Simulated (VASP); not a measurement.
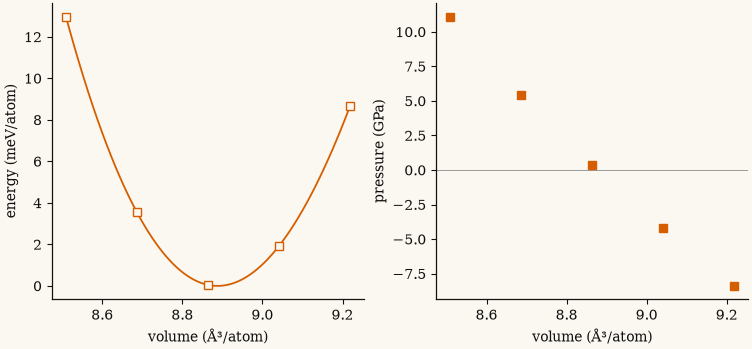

Caption: Energy and pressure against volume for Al₂O₃, space group R3m (No. 160).

A third-order Birch–Murnaghan fit gives V0 = 8.89 Å³/atom, B0 = 240 GPa and B′ = 4.0. The energy is 12.96 meV/atom at volume 8.5094 Å³/atom and 8.65 meV/atom at 9.2185 Å³/atom; the lowest computed point is at volume 8.8639 Å³/atom (0.05 meV/atom), and no other minimum shows among the points. The pressure falls from 11.09 GPa at volume 8.5094 Å³/atom to −8.38 GPa at 9.2185 Å³/atom, and changes sign near 8.88 Å³/atom.

Calculation (VASP 6.6.1): plane-wave DFT, no spin polarisation; energies at scaled volumes of the given cell, shape and fractions fixed, counted from the fit's minimum, third-order Birch-Murnaghan fit. Level: LDA.

```
       setting                                 value
        k mesh                                 8×8×8
   occupations                              Gaussian
smearing width                               0.02 eV
    potentials  VASP PAW LDA potentials, recommended
   wave cutoff                                520 eV
```

Cell as given: a = 5.971 Å, b = 5.971 Å, c = 5.971 Å, α = 29.02°, β = 29.02°, γ = 29.02°; 5 atoms.

Note: the atomic fractions, and in a volume scan the shape, are frozen while scaling, which makes layered, chain and framework solids too stiff.

Input file:
```
SYSTEM = Al2O3
  ALGO = Normal
  EDIFF = 1E-6
  ENCUT = 520
  GGA = CA
  ISIF = 2
  ISMEAR = 0
  KPAR = 2
  LASPH = .TRUE.
  LCHARG = .FALSE.
  LREAL = .FALSE.
  LWAVE = .FALSE.
  NELM = 80
  PREC = Accurate
  SIGMA = 0.02
```

Command:
```bash
cat potpaw_LDA.64/Al/POTCAR potpaw_LDA.64/O/POTCAR > POTCAR
mpirun -np 2 vasp_std > vasp.out
```

Timing: 6 timed runs behind this (LDA equation of state; inputs of 5 atoms) took 63 s to 5.4 min of wall time each (median 65 s), on 2 MPI ranks of Intel Xeon Platinum 8175M (Skylake/Cascade Lake). The hosts were shared with other jobs, which can slow a run.
